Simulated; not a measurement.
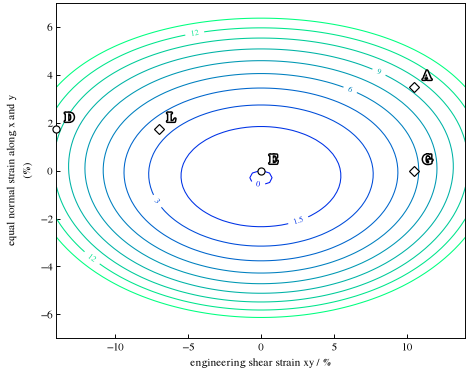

Rb (Im-3m, No. 229; 1 atom in the cell). The energy is mapped over two homogeneous strains (x, y and z along the cube axes). The first coordinate is: engineering shear strain xy; the second: equal normal strain along x and y. Nothing is relaxed (symmetry fixes all fractional coordinates). The grid has 9 × 9 points; 45 points were computed and 36 follow by symmetry. Points are written as (first, second). Energies are in meV/atom, from the lowest grid point. Theory: DFT LDA, scalar-relativistic, plane waves, PAW. Settings: cutoff 420 eV, k-mesh 12×12×12, gaussian smearing 0.15 eV, no spin polarisation.

The picture shows contour lines labelled in meV/atom (none above 13.5), lettered points. Between grid points the surface is interpolated.

Is G the lowest point of the computed grid?

No. G lies 5.7 meV/atom above the lowest grid point, which is at (0.0 %, 0.00 %).

What kind of point is each of A, E, G, L: minimum, saddle, maximum or slope?

A: on a slope; E: minimum; G: on a slope; L: on a slope. (In these two coordinates alone; a stationary point may lie a little off the grid point.)

Which space group has the cell at each letter?

A: Fmmm; D: Fmmm; E: Im-3m; G: Fmmm; L: Fmmm.

The run behind this took 4.6 min of wall time on one thread of Intel Xeon Platinum 8488C (Sapphire Rapids). Launch command: `dft run input.yaml --threads 1 --pin off --max-ram 2048MiB --backend cpu --events-out ev --progress --plain --runs-dir out`. The host was shared, and the program was a development build.
